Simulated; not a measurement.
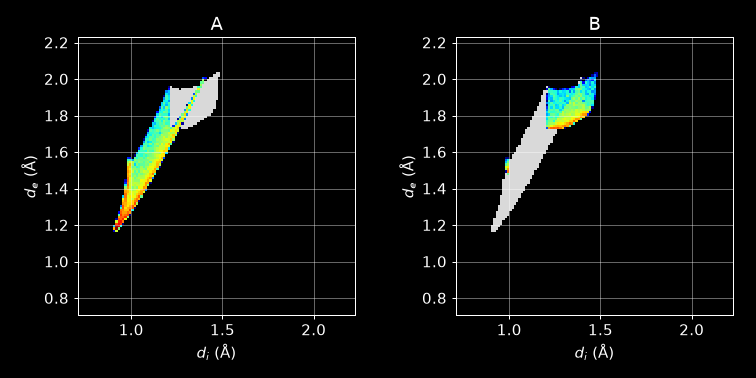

Fingerprint plots of the Hirshfeld surface computed for one N2 unit (covalently bonded non-metal atoms) in WN$_{2}$ in space group P-6m2, each panel colouring one kind of contact over the whole plot in grey. The kinds are N···N, N···W, in shuffled order.

The surface is where the fragment's share of the procrystal density (the sum of the densities of spherically averaged neutral Hartree-Fock atoms) equals one half. d_i and d_e are the distances from the surface to the nearest nucleus inside and outside. From Rb on the atoms have core potentials, so only their outer electrons count.

Source of the atomic positions: coordinates from a relaxation with DFT, r2SCAN, plane waves, PAW.

```
W N
1.0
     2.91002    0.00000    0.00000
    -1.45501    2.52015    0.00000
     0.00000    0.00000    3.89282
W N
1 2
Direct
  0.66667 0.33333 0.50000
  0.00000 0.00000 0.81805
  0.00000 0.00000 0.18195
```

**Which panel shows which contact, and what share of the surface does each take?**

A: N···W, 72 % of the area, smallest d_i + d_e about 2.1 Å. B: N···N, 28 % of the area, smallest d_i + d_e about 2.5 Å.

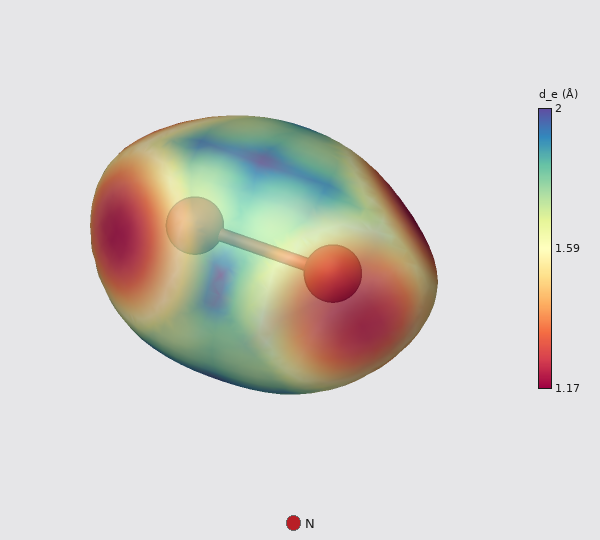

Hirshfeld surface computed for one N2 unit (covalently bonded non-metal atoms) in WN₂ in space group P-6m2, coloured by d_e.

Cost: the r2SCAN relaxation behind this (3 atoms in its input) took 10 s of wall time on 2 threads of Intel Xeon 6975P-C (Granite Rapids). The command was `dft run input.yaml --threads 2 --pin off --max-ram 2211MiB --backend cpu --events-out ev --progress --plain --runs-dir out`. The host was shared with other jobs. The program was a development build.
